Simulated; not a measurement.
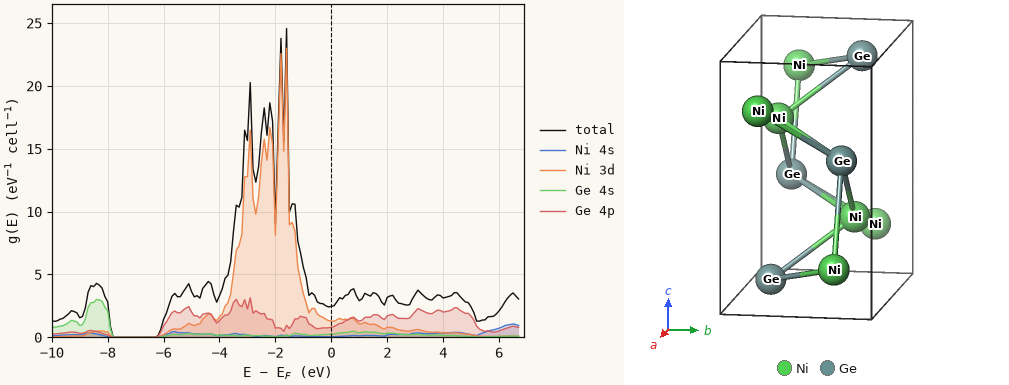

Density of states of NiGe, space group Pnma, 8 atoms in the cell, beside the structure. Method: DFT PBE, scalar-relativistic, plane waves, PAW, no spin polarisation, 8×12×8 k mesh, 420 eV cutoff, Gaussian smearing of 0.1 eV. Energies are counted from the Fermi level. The partial curves are projected on Löwdin-orthogonalised atomic shells.

It is a metal. The density of states at the Fermi level is about 2.5 per eV and cell (mean within 0.25 eV), or 0.32 per atom. By projected weight, the states within 0.3 eV of the Fermi level are Ni 3d (55 %) and Ge 4p (35 %). Over the range shown, the centre of the Ni 3d weight lies 2.0 eV below the Fermi level, and about 90 % of the shell is filled.

The run has no spin polarisation, so a magnetic state may lie lower.

Timing: the PBE single point behind this (8 atoms in its input) took 83 s on 4 threads of Intel Xeon Platinum 8259CL (Skylake/Cascade Lake), with a peak memory of 2 GiB. The host was shared, and the program was a development build.
